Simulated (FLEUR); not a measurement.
# A series of single points on EuO

System: EuO (Fm-3m, 2 atoms in the cell).
Method: Kohn-Sham DFT of a periodic cell, LDA, all-electron, spin-polarised (FLEUR MaX-R8.1 (later development tree)).

The 5 runs differ only in the geometry, by an even scaling of the cell at fixed fractional positions. The structure derives from an entry of the Crystallography Open Database.

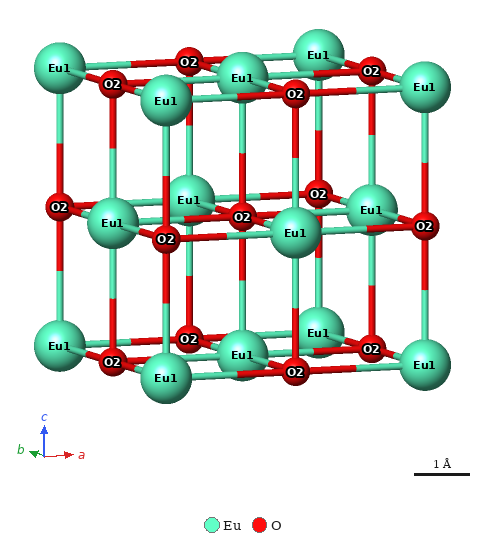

Figure 1. The structure of run 3 (ball-and-stick view of the cell 4 times as large as that of the calculation, set on its symmetry axes, seen slightly off an axis; atoms are numbered from 1 in the order of the input).

## Input of run 3
```
<?xml version="1.0" encoding="UTF-8" standalone="no"?>
<fleurInput fleurInputVersion="0.39">
   <comment>
      EuO                                                                                                 
   </comment>
   <calculationSetup>
      <cutoffs Kmax="4.19" Gmax="13.0" GmaxXC="13.0" numbands="0"/>
      <scfLoop itmax="60" minDistance="0.00001" maxIterBroyd="15" imix="Anderson" alpha="0.05" precondParam="0.0" spinf="2.0" sdNocoIR="T"/>
      <coreElectrons ctail="T" frcor="F" kcrel="0" coretail_lmax="0"/>
      <xcFunctional name="vwn" relativisticCorrections="F"/>
      <magnetism jspins="2"/>
      <soc l_soc="F" theta="0.0" phi="0.0" spav="F"/>
      <expertModes spex="0" secvar="F"/>
      <geometryOptimization l_f="F" forcealpha="1.0" forcemix="BFGS" epsdisp="0.00001" epsforce="0.00001"/>
      <ldaU l_linMix="F" mixParam="0.05" spinf="1.0"/>
   </calculationSetup>
   <cell>
      <bzIntegration valenceElectrons="23.0" mode="hist" fermiSmearingEnergy="0.00183747">
         <kPointListSelection listName="default-1"/>
         <!-- k-points included here -->
         <xi:include xmlns:xi="http://www.w3.org/2001/XInclude" href="kpts.xml"> </xi:include>
      </bzIntegration>
      <!-- symmetry operations included here -->
      <xi:include xmlns:xi="http://www.w3.org/2001/XInclude" href="sym.xml"> </xi:include>
      <bulkLattice scale="1.0000000000">
         <bravaisMatrix>
            <row-1>    0.0000000000000000     4.8602811061649698     4.8602811061649698</row-1>
            <row-2>    4.8602811061649698     0.0000000000000000     4.8602811061649698</row-2>
            <row-3>    4.8602811061649698     4.8602811061649698     0.0000000000000000</row-3>
         </bravaisMatrix>
      </bulkLattice>
   </cell>
   <atomSpecies>
      <species name="Europium (7.000" element="Eu" atomicNumber="63">
         <mtSphere radius="2.65" gridPoints="879" logIncrement="0.015"/>
         <atomicCutoffs lmax="11" lnonsphr="8"/>
         <electronConfig flipSpins="F">
            <coreConfig>(1s1/2) (2s1/2) (2p1/2) (2p3/2) (3s1/2) (3p1/2) (3p3/2) (4s1/2) (3d3/2) (3d5/2) (4p1/2) (4p3/2) (4d3/2) (4d5/2)</coreConfig>
            <valenceConfig>(5s1/2) (5p1/2) (5p3/2) (6s1/2) (4f5/2) (4f7/2)</valenceConfig>
            <stateOccupation state="(4f5/2)" spinUp="3.0" spinDown="0.0"/>
            <stateOccupation state="(4f7/2)" spinUp="4.0" spinDown="0.0"/>
         </electronConfig>
         <energyParameters s="6" p="5" d="5" f="4"/>
         <lo type="SCLO" l="0" n="5" eDeriv="0"/>
         <lo type="HELO" l="1" n="6" eDeriv="0"/>
         <lo type="HELO" l="1" n="6" eDeriv="1"/>
         <lo type="SCLO" l="2" n="5" eDeriv="2"/>
         <lo type="SCLO" l="3" n="4" eDeriv="2"/>
      </species>
      <species name="Oxygen (O)" element="O" atomicNumber="8">
         <mtSphere radius="1.72" gridPoints="585" logIncrement="0.018"/>
         <atomicCutoffs lmax="8" lnonsphr="6"/>
         <electronConfig flipSpins="F">
            <coreConfig>(1s1/2)</coreConfig>
            <valenceConfig>(2s1/2) (2p1/2) (2p3/2)</valenceConfig>
            <stateOccupation state="(2p1/2)" spinUp="0.666667" spinDown="0.666667"/>
            <stateOccupation state="(2p3/2)" spinUp="1.333333" spinDown="1.333333"/>
         </electronConfig>
         <energyParameters s="2" p="2" d="3" f="4"/>
         <lo type="SCLO" l="0" n="2" eDeriv="2"/>
         <lo type="SCLO" l="1" n="2" eDeriv="2"/>
         <lo type="SCLO" l="2" n="3" eDeriv="2"/>
      </species>
   </atomSpecies>
   <atomGroups>
      <atomGroup species="Europium (7.000">
         <relPos label="                   1">.0000000000 .0000000000 .0000000000</relPos>
         <force calculate="T" relaxXYZ="TTT"/>
      </atomGroup>
      <atomGroup species="Oxygen (O)">
         <relPos label="                   2">1.000/2.000 1.000/2.000 1.000/2.000</relPos>
         <force calculate="T" relaxXYZ="TTT"/>
      </atomGroup>
   </atomGroups>
   <output dos="F" band="F" slice="F">
      <checks vchk="F" cdinf="F"/>
      <bandDOS minEnergy="-.5*Htr" maxEnergy="0.5*Htr" sigma="0.015" storeEVData="T"/>
      <vacuumDOS vacdos="F" integ="F" star="F" nstars="0" locx1="0.0" locy1="0.0" locx2="0.0" locy2="0.0" nstm="0" tworkf="0.0"/>
      <unfoldingBand unfoldBand="F" supercellX="1" supercellY="1" supercellZ="1"/>
      <plotting iplot="0" polar="F">
         <plot TwoD="T" vec1="  1.0  0.0  0.0" vec2="  0.0  1.0  0.0" vec3="  0.0  0.0  1.0" zero="  0.0  0.0  0.0" file="plot"/>
      </plotting>
      <chargeDensitySlicing numkpt="0" minEigenval="0.0" maxEigenval="0.0" nnne="0" pallst="F"/>
      <specialOutput eonly="F"/>
      <moessbauerParams electricFieldGradient="T" isomerShift="T" coreHyperfine="T" valenceHyperfine="T"/>
      <magneticCircularDichroism mcd="F" energyLo="-10.0" energyUp="0.0"/>
   </output>
  <!-- We include the file relax.xml here to enable relaxations (see documentation) -->
  <xi:include xmlns:xi="http://www.w3.org/2001/XInclude" href="relax.xml"> <xi:fallback/> </xi:include>
</fleurInput>
```

Command:
```bash
inpgen -f crystal.txt -profile fastHighL; fleur_MPI
```

Run 2 has the same physical settings and fractional positions; its lattice vectors (Å) are:
```
   0.000000    2.537190    2.537190
   2.537190    0.000000    2.537190
   2.537190    2.537190    0.000000
```

## Results, with one run withheld

| run | volume per atom (Å³) | free energy per atom, from the lowest run given (meV) |
| --- | --- | --- |
| 1 | 15.992 | 0.00 |
| 2 | 16.333 | ? |
| 3 | 17.013 | 68.86 |
| 4 | 17.694 | 128.18 |
| 5 | 18.034 | 161.12 |

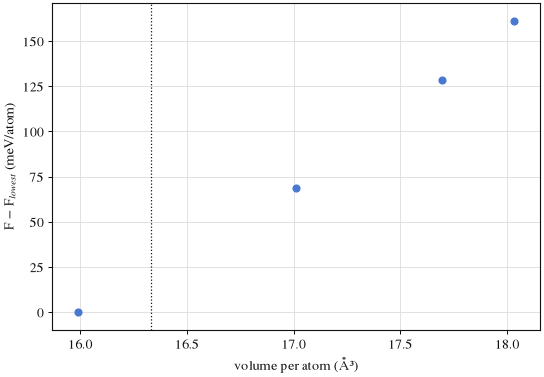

Figure 2. Free energy per atom of the runs given; the dotted line marks run 2.

Estimate the energy of run 2 from the others.

A quadratic polynomial in V^(−2/3) (the Birch–Murnaghan form), fitted to the 4 runs given, misses them by at most 0.06 meV per atom. With x = V^(−2/3) − 0.15035 Å⁻², it reads F = 80.29 − 14249 x + 4.292e+05 x² (meV per atom). At run 2 it gives 19.85 meV per atom, and the run itself gives 19.66. The fit has no minimum inside this range.

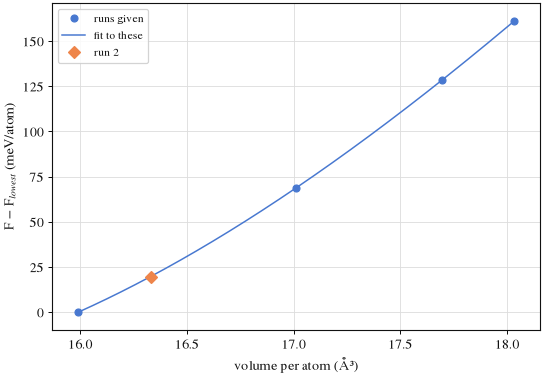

Figure 3. The fit and the withheld run.

## Output (run 2)
```
Welcome to FLEUR        (www.flapw.de)
      MaX-Release 8.1          (www.max-centre.eu)

 ========== k-point set info ==========
 Selected k-point list: default-1
 k-point list type: mesh
 9 x 9 x 9
 Number of k points: 35

 ------------Calculation Setup---------------------------
 Number of MPI-tasks      :            1
 Number of PE/node        :            1
 Number of OMP-threads    :            1
 Most efficient MPI parallelization for:
           1           5           7          35
 Additional eigenvalue parallelization possible
 Number of basis functions:          360
 Approximate size of matrices (H+S) per k-point:         0.002 GB
 --------------------------------------------------------

 Iteration:     1   Distance:      57.56879562 me/bohr^3

 Iteration:     2   Distance:      18.77038022 me/bohr^3

 Iteration:     3   Distance:      12.72625668 me/bohr^3

 Iteration:     4   Distance:       8.91679721 me/bohr^3

 Iteration:     5   Distance:       5.68258842 me/bohr^3

 Iteration:     6   Distance:       8.50056625 me/bohr^3

 Iteration:     7   Distance:       1.93341592 me/bohr^3

 Iteration:     8   Distance:       1.34683321 me/bohr^3

 Iteration:     9   Distance:       0.63154870 me/bohr^3

 Iteration:    10   Distance:       0.54916302 me/bohr^3

 Iteration:    11   Distance:       0.28762119 me/bohr^3

 Iteration:    12   Distance:       0.27238105 me/bohr^3

 Iteration:    13   Distance:       0.09052461 me/bohr^3

 Iteration:    14   Distance:       0.04121888 me/bohr^3

 Iteration:    15   Distance:       0.00185693 me/bohr^3

 Iteration:    16   Distance:       0.00139060 me/bohr^3

 Iteration:    17   Distance:       0.00100402 me/bohr^3

 Iteration:    18   Distance:       0.00038546 me/bohr^3

 Iteration:    19   Distance:       0.00019192 me/bohr^3

 Iteration:    20   Distance:       0.00012153 me/bohr^3

 Iteration:    21   Distance:       0.00011134 me/bohr^3

 Iteration:    22   Distance:       0.00002805 me/bohr^3

 Iteration:    23   Distance:       0.00000352 me/bohr^3

 ********************************************************************
 Run finished successfully
 Stop message:
   all done
 ********************************************************************
```

Cost: 5 timed runs behind this (LDA equation of state; inputs of 2 atoms) took 52 to 68 s of wall time each (median 58 s), on one thread of Arm Neoverse V2. The hosts were shared with other jobs, which can slow a run.
